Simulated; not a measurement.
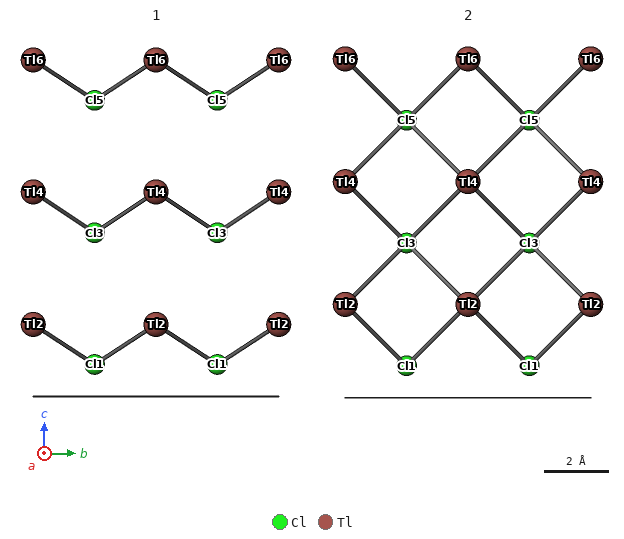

Two geometries of a slab of composition TlCl (cut from the Pm-3m phase), drawn at one scale. One is the start of a relaxation, the other its converged end. A ball-and-stick model of the 2 × 2 repeat of the cell, outlined in the plane, without the vacuum, seen along the a axis.

Theory: DFT r2SCAN, scalar-relativistic, plane waves, PAW. Set-up: plane-wave cutoff 500 eV; k-point mesh 7 × 7 × 1; occupations gaussian; smearing width 0.05 eV; no spin polarisation; dipole correction; atoms relaxed in a fixed cell; force threshold 0.02 eV/Å; at most 60 steps.

Which of the two is the end point?

Answer. Structure 1 is the relaxed one. Case: (1 0 0) slab, atoms relaxed. The slab is the (1 0 0) face of TlCl. The largest moves relative to the structure's centre, 0.63 Å, are those of Tl2 and Cl5. Tl2 goes along the normal (−c). Largest moves by element: Tl 0.63 Å, Cl 0.62 Å. The cell doesn't change. Near-neighbour distances that change, for instance: Tl2–Cl3 3.323 → 3.947 Å, Tl4–Cl5 3.323 → 3.944 Å, Cl1–Tl2 3.323 → 2.988 Å, Cl3–Tl4 3.323 → 2.998 Å. Over 6 accepted moves (7 points after the start) the energy falls by 1.170 eV per cell of the calculation. The largest force component goes from 1.2 to 0.0028 eV/Å. The line search rejected the trial step at point 6 of the run, counted from 0. The run took roughly 5 core-minutes on a shared host.
